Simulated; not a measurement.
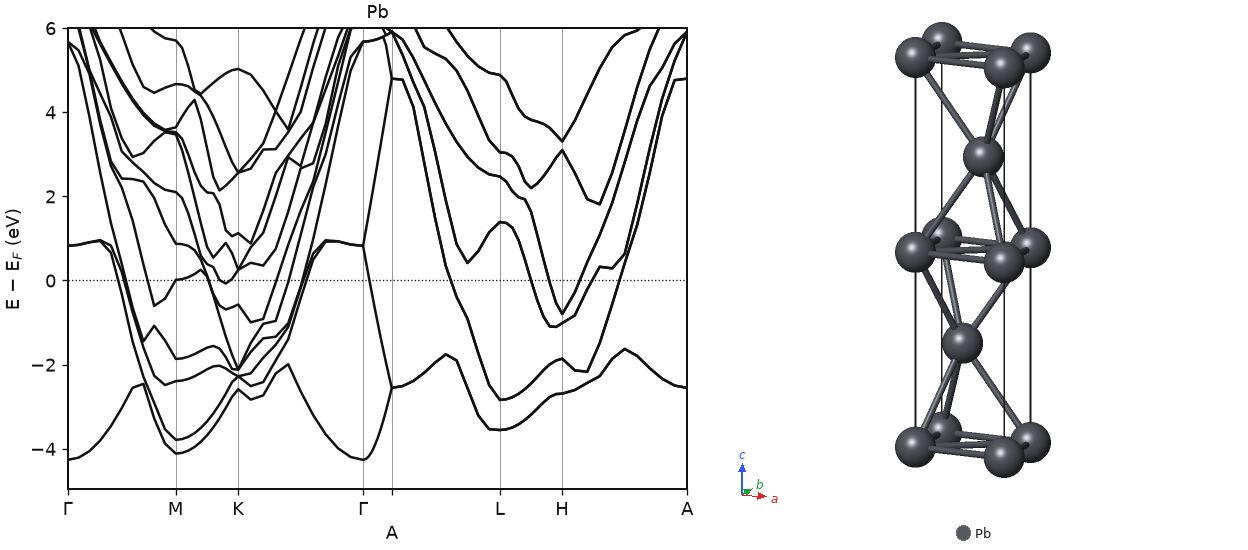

Band structure, beside the structure. Energies are counted from the Fermi level. The path runs straight from each named point to the next.

This input was run:

```yaml
crystal:
  lattice:
    - [3.5243661423, 0.0, 0.0]
    - [-1.7621830712, 3.0521906115, 0.0]
    - [0.0, 0.0, 11.49524181]
  atoms:
    - { symbol: Pb, position: [0.6666666667, 0.3333333333, 0.75] }
    - { symbol: Pb, position: [0.0, 0.0, 0.5] }
    - { symbol: Pb, position: [0.3333333333, 0.6666666667, 0.25] }
    - { symbol: Pb, position: [0.0, 0.0, 0.0] }
kpoints:
  mp_grid: { grid: [9, 9, 3] }
  band_path:
    path:
      - [0.0, 0.0, 0.0]
      - [0.5, 0.0, 0.0]
      - [0.3333333333, 0.3333333333, 0.0]
      - [0.0, 0.0, 0.0]
      - [0.0, 0.0, 0.5]
      - [0.5, 0.0, 0.5]
      - [0.3333333333, 0.3333333333, 0.5]
      - [0.0, 0.0, 0.5]
    npoints: 10
scf:
  occupations: { method: fermi_dirac, width: 0.05 }
hamiltonian:
  xc: r2scan
  pseudopotentials: { kind: all_electron, lapw: { basis_error: 0.002 } }
output:
  forces: true
  stress: true
  eigenvalues: true
```

System: Pb, space group P6_3/mmc, 4 atoms in the cell.

Level of theory: r2SCAN, all-electron LAPW, no spin polarisation, no spin-orbit coupling, 9×9×3 k mesh, Fermi-Dirac smearing of 0.05 eV.

> Is there a gap at the Fermi level?

A metal: 7 bands cross the Fermi level along this path.

> On which lines of the path do bands cross the Fermi level?

Bands cross the Fermi level on every line of the path.

> Which levels at K lie nearest to the Fermi level?

At K the nearest levels lie 0.57 eV below and 0.25 eV above the Fermi level.

Spin-orbit coupling is left out, which matters for Pb. This isn't the form of Pb at room conditions, which is fcc. Bands are joined in order of energy, so crossings between the computed points show as kinks or gaps.

The r2SCAN band structure behind this (4 atoms in its input) took 62 s of wall time on 2 threads of Arm Neoverse N1, with a peak memory of 0.6 GiB. Launch command: `dft run input.yaml --threads 2 --pin off --max-ram 8192MiB --backend cpu --events-out ev --progress --plain --runs-dir out`. The host was shared with other jobs. The program was a development build.
